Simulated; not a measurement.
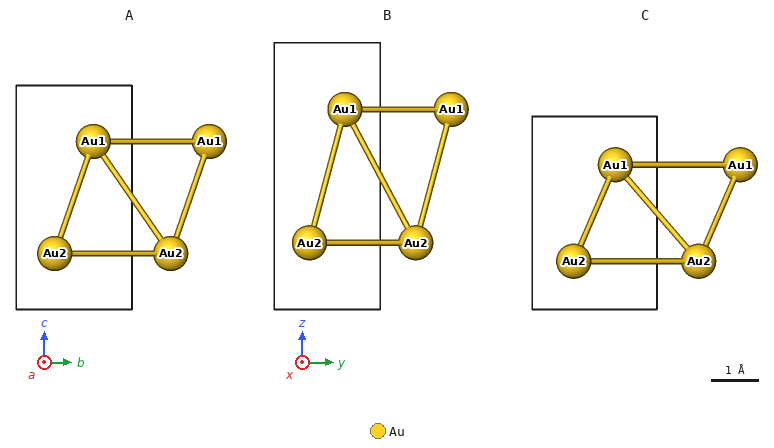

Solid Au (P6_3/mmc): the ratio of the cell's length along z to its lengths across, counted as 1 for the reference, is changed at fixed volume (a c/a path), with the atoms kept at their fractional coordinates. x, y and z are the Cartesian axes of the input. The picture is a ball-and-stick view of the cell of the calculation, repeated 2 × 2 × 1 with one cell outlined, seen along the a axis.

These are results of DFT PBEsol, scalar-relativistic, plane waves, PAW, not measurements. (plane-wave cutoff 420 eV; k-point mesh 24 × 24 × 14; occupations gaussian; smearing width 0.15 eV; no spin polarisation). Energies (free energies at the smearing named) are counted from the relaxed crystal.

Rank the frames from lowest to highest energy.

Lowest first: A (the relative ratio 1.00, 0.0 meV/atom), C (the relative ratio 0.80, 147.3 meV/atom), B (the relative ratio 1.30, 289.6 meV/atom). Over the whole scan: the lowest computed point lies at the relative ratio 1.00 (0.0 meV/atom). The end points stand at 147.3 meV/atom (0.80) and 289.6 meV/atom (1.30). The distortion keeps the space group P6_3/mmc. At the relative ratio 1.30 the cell of the drawing goes a 2.865 → 2.625 Å, b 2.865 → 2.625 Å, c 4.791 → 5.706 Å.

Time and hardware: 9 of the runs behind this (PBEsol single point; inputs of 2 atoms) needed 7 to 9.8 s of wall time each (median 7.3 s), on one thread of Intel Xeon 6975P-C (Granite Rapids). Launch command: `dft run input.yaml --threads 1 --pin off --max-ram 2560MiB --backend cpu --events-out ev --progress --plain --runs-dir out`. The hosts were shared with other jobs. The program was a development build.
